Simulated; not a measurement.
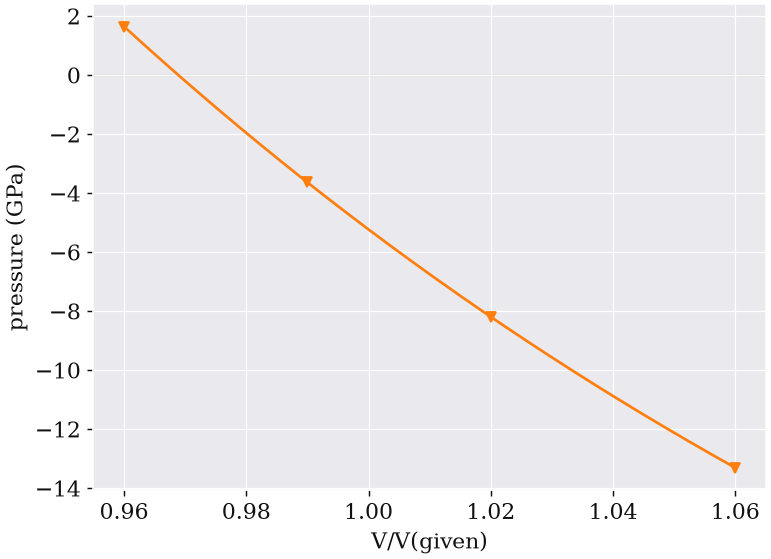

Computed with an electronic-structure code: periodic Kohn-Sham DFT of a crystal at fixed atoms, scaled to the stated factor times the given cell; pressure positive in compression. Level: LDA.

```tsv
setting	value
method	frozen-core PAW
relativity	scalar
k mesh	12×12×12
occupations	Fermi–Dirac
smearing width	0.08 eV
wave cutoff	420 eV
PAW set	soft_2
```

Cell as given: a = 3.209 Å, b = 3.209 Å, c = 3.209 Å, α = 60.00°, β = 60.00°, γ = 60.00°; 2 atoms.

Figure. Pressure against V/V(given) for BP, space group F-43m (No. 216).

V(given) is 11.68 Å³/atom.

The pressure falls from 1.6 GPa at V/V(given) 0.96 to −13.3 GPa at 1.06, and changes sign near 0.97.

Note: PAW files made with PBE.

Cost: 4 timed runs behind this (inputs of 2 atoms) took 1.3 to 1.4 s of wall time each, on one thread of Intel Xeon 6975P-C (Granite Rapids). The hosts were shared, and the program was a development build.
